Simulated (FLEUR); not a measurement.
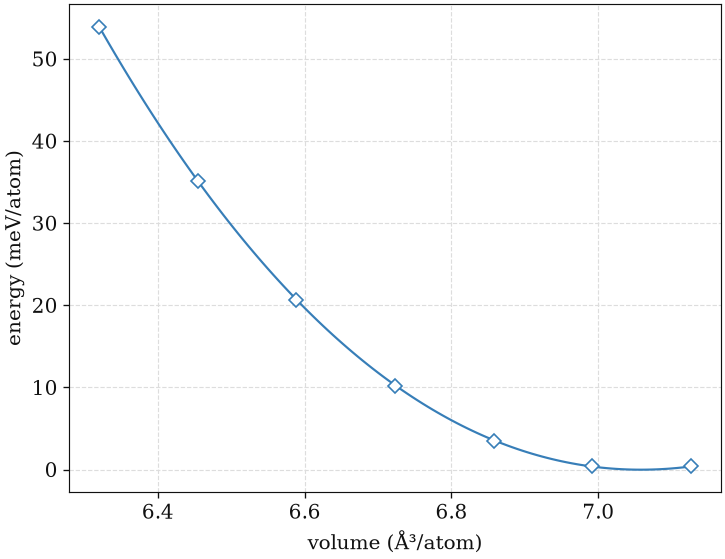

The picture above shows the energy against volume for N, space group P6_3/mmc (No. 194).

The given structure:
```
CELL_PARAMETERS angstrom
2.51947 0.00000 0.00000
-1.25974 2.18193 0.00000
0.00000 0.00000 2.44600
ATOMIC_POSITIONS crystal
N 0.33333 0.66667 0.75000
N 0.66667 0.33333 0.25000
```

How it was computed, with FLEUR MaX-R8.1 (later development tree): all-electron LAPW DFT, no spin polarisation; energies at scaled volumes of the given cell, shape and fractions fixed, counted from the fit's minimum, third-order Birch-Murnaghan fit. Level: PBE.

k mesh 12×12×11; occupations Fermi–Dirac; smearing width 0.05 eV; potentials all electron; program settings basis FLAPW, kmax 4.35 1/bohr.

This calculation gives: equilibrium volume 7.06 Å³/atom and bulk modulus 195 GPa.

Now the level changes from PBE to Xalpha. Predict the effect.

The equilibrium volume falls from 7.06 to 6.95 Å³/atom (−1.6 %) and the bulk modulus hardly changes (195 and 198 GPa).

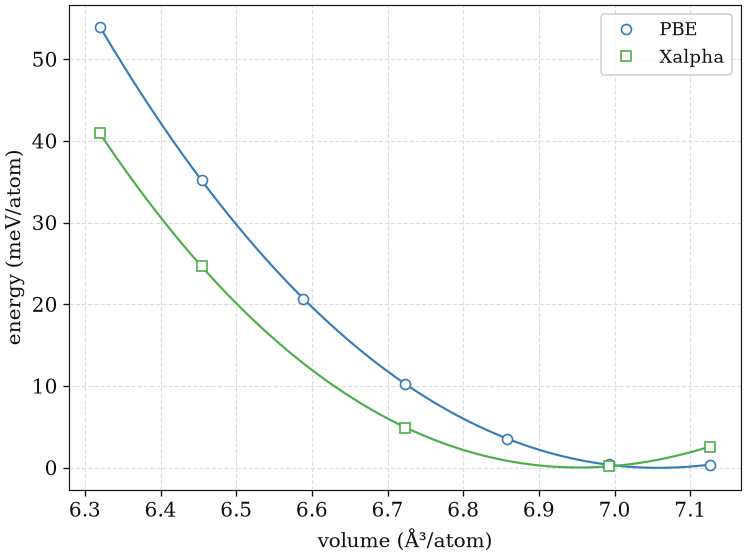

The two results together.

For both, limits of the calculation: the atomic fractions, and in a volume scan the shape, are frozen while scaling, which makes layered, chain and framework solids too stiff.

V0 and the bulk modulus come from third-order Birch–Murnaghan fits.
